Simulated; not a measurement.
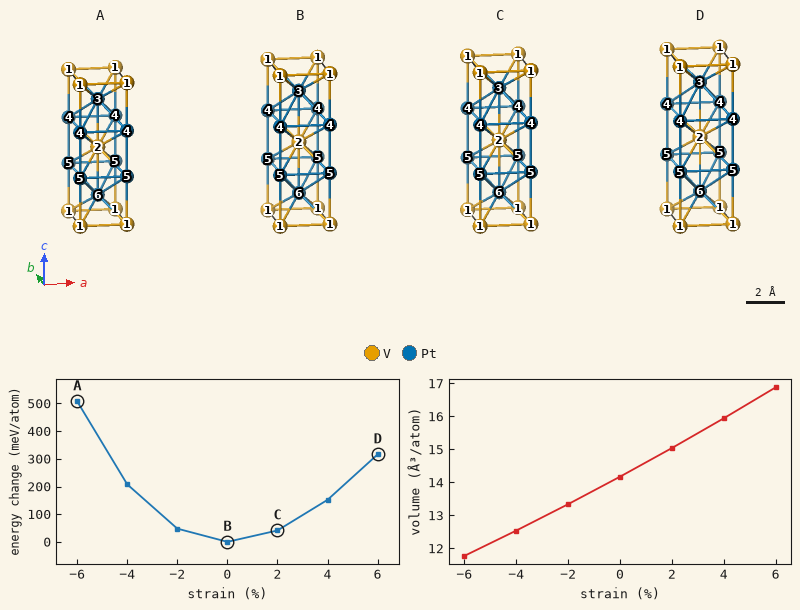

Members of a series of calculations on a crystal of VPt$_{2}$ (set up in Immm), marked on the first curve. Style: ball-and-stick. Shown: the cell of the calculation, slightly off an axis.

Method: DFT PBEsol, scalar-relativistic, plane waves, PAW. Set-up: plane-wave cutoff 420 eV; k-point mesh 14 × 10 × 4; occupations gaussian; smearing width 0.1 eV; no spin polarisation.

> Describe the series.

Equal strain along all axes, cell held, atoms relaxed. A (strain −6.0 %): energy change 508 meV/atom, volume 11.77 Å³ per atom. B (strain 0.0 %): energy change 0.0 meV/atom, volume 14.17 Å³ per atom. C (strain 2.0 %): energy change 41.1 meV/atom, volume 15.04 Å³ per atom. D (strain 6.0 %): energy change 316 meV/atom, volume 16.88 Å³ per atom. The rest compares A with D. Cell: a 2.545 → 2.870 Å (+12.8 %), b 3.557 → 4.011 Å (+12.8 %), c 7.802 → 8.798 Å (+12.8 %). Volume +43.4 %. Near-neighbour distances before and after: Pt–V 2.641 → 3.004 Å, Pt–Pt 2.587 → 2.944 Å, Pt–Pt 2.545 → 2.870 Å.

Wall time of the runs with 6 atoms in the input, where recorded: PBEsol single point, 34 s; PBEsol relaxation (6 runs), 1.8 to 3.1 min each. They ran on one thread of Arm Neoverse V1. Each time covers all that its run computed. The hosts were shared, so the times are rough. The program was a development build.
